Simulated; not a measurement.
System: ZrCu$_{5}$.

```yaml
crystal:
  lattice:
    - [6.71203, 0.00000, 0.00000]
    - [0.00000, 0.00000, -6.71203]
    - [0.00000, 6.71203, 0.00000]
  atoms:
    - { symbol: Zr, position: [0.50000, 0.50000, 0.00000] }
    - { symbol: Zr, position: [0.00000, 0.50000, 0.50000] }
    - { symbol: Zr, position: [0.00000, 0.00000, 0.00000] }
    - { symbol: Zr, position: [0.50000, 0.00000, 0.50000] }
    - { symbol: Cu, position: [0.75000, 0.75000, 0.25000] }
    - { symbol: Cu, position: [0.25000, 0.75000, 0.75000] }
    - { symbol: Cu, position: [0.25000, 0.25000, 0.25000] }
    - { symbol: Cu, position: [0.75000, 0.25000, 0.75000] }
    - { symbol: Cu, position: [0.12419, 0.87581, 0.37581] }
    - { symbol: Cu, position: [0.62419, 0.87581, 0.87581] }
    - { symbol: Cu, position: [0.62419, 0.37581, 0.37581] }
    - { symbol: Cu, position: [0.12419, 0.37581, 0.87581] }
    - { symbol: Cu, position: [0.12419, 0.62419, 0.12419] }
    - { symbol: Cu, position: [0.62419, 0.62419, 0.62419] }
    - { symbol: Cu, position: [0.62419, 0.12419, 0.12419] }
    - { symbol: Cu, position: [0.12419, 0.12419, 0.62419] }
    - { symbol: Cu, position: [0.37581, 0.62419, 0.37581] }
    - { symbol: Cu, position: [0.87581, 0.62419, 0.87581] }
    - { symbol: Cu, position: [0.87581, 0.12419, 0.37581] }
    - { symbol: Cu, position: [0.37581, 0.12419, 0.87581] }
    - { symbol: Cu, position: [0.37581, 0.87581, 0.12419] }
    - { symbol: Cu, position: [0.87581, 0.87581, 0.62419] }
    - { symbol: Cu, position: [0.87581, 0.37581, 0.12419] }
    - { symbol: Cu, position: [0.37581, 0.37581, 0.62419] }
```

Space group F-43m; computed without spin polarisation.

All numbers below come from DFT LDA, scalar-relativistic, plane waves, PAW.

What will maps of the valence pseudo-density and electron localisation function show?

Answer. Cu–Cu (2.36 Å): ρ is about 0.36 e/Å³ halfway; the ELF is about 0.25 at the midpoint (no shared electron pair shows on this line).
Zr–Cu (2.78 Å): ρ at the midpoint is about 0.24 e/Å³; the ELF is about 0.20 at the midpoint (no localised pair shows between them).
Zr–Cu (2.91 Å): ρ is about 0.19 e/Å³ halfway; the ELF is about 0.20 at the midpoint; no localised pair shows between them.

Does the calculation make it a metal, or give it a gap?

Answer. It has no gap at the Fermi level at this level of theory.

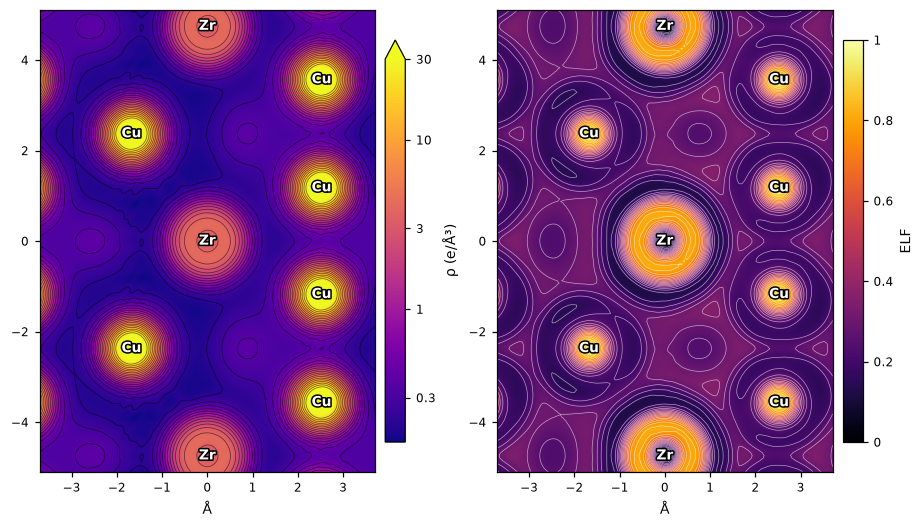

Computed valence pseudo-density and electron localisation function on the (110) plane of the conventional cell, in this order. 

The density is the valence pseudo-density of a PAW calculation; it isn't the true density close to the nuclei.

Timing: the LDA single point behind this (6 atoms in its input) took 15 s (wall time) on 2 threads of Arm Neoverse V2, with a peak memory of 0.45 GiB. The command was `dft run input.yaml --threads 2 --pin off --max-ram 5120MiB --backend cpu --events-out ev --progress --plain --runs-dir out`. The host was shared, so the time is rough. The program was a development build.
